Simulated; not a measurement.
The structure in question:

```
Zn O
1.0
     5.62812    0.00000    0.00000
     0.00000    3.24940    0.00000
    -0.46882    0.00000   10.40760
Zn O
8 8
Direct
  0.40868 0.00000 0.90450
  0.36703 0.00000 0.40450
  0.17954 0.50000 0.15450
  0.22119 0.50000 0.65450
  0.90868 0.50000 0.90450
  0.86703 0.50000 0.40450
  0.67954 0.00000 0.15450
  0.72119 0.00000 0.65450
  0.34129 0.00000 0.09555
  0.38294 0.00000 0.59555
  0.19545 0.50000 0.34555
  0.23710 0.50000 0.84555
  0.84129 0.50000 0.09555
  0.88294 0.50000 0.59555
  0.69545 0.00000 0.34555
  0.73710 0.00000 0.84555
```

> Characterise the structure given above.

The material is ZnO. Space group: Cm (No. 8). Lattice: base-centred monoclinic. With Z = 8, the cell contains 8 Zn, 8 O. The neighbours of Zn are four O in a distorted tetrahedral arrangement at 1.97 to 2.04 Å. O is coordinated by four Zn in a distorted tetrahedral arrangement at 1.97 to 2.04 Å. The bonds build a three-dimensional framework.

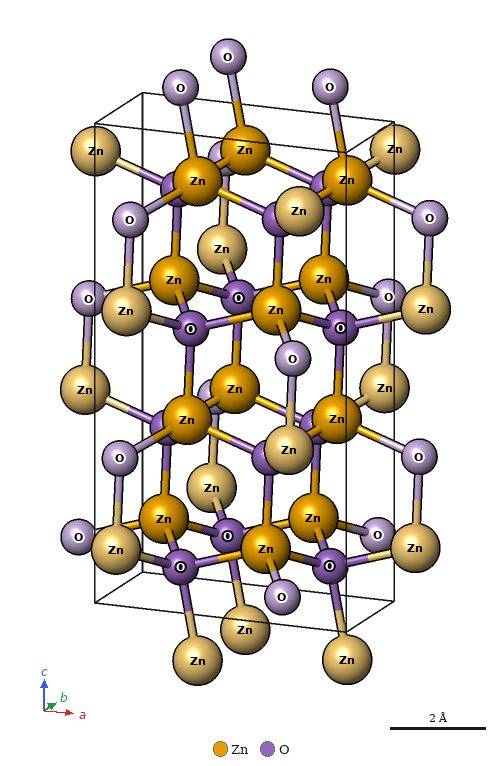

Crystal structure, ball-and-stick style, seen slightly off an axis. One conventional unit cell is framed, with atoms on its boundary repeated. Neighbours across the faces are drawn wherever a bond reaches them, in fainter colours.

The structure was taken from a measured structure from the Crystallography Open Database. The cell was then strained or its atoms displaced on purpose. It was run through an electronic-structure code as a DFT input.

At this level of theory the run's own cell isn't at rest (compressed, at 4 GPa), so its distances can differ from those at equilibrium, the more so the softer the solid.

The PBE single point behind this (8 atoms in its input) took 12 s on 2 threads of Arm Neoverse V2, with a peak memory of 0.46 GiB. Command: `dft run input.yaml --threads 2 --pin off --max-ram 5120MiB --backend cpu --events-out ev --progress --plain --runs-dir out`. The host was shared, so the time is rough. The program was a development build.
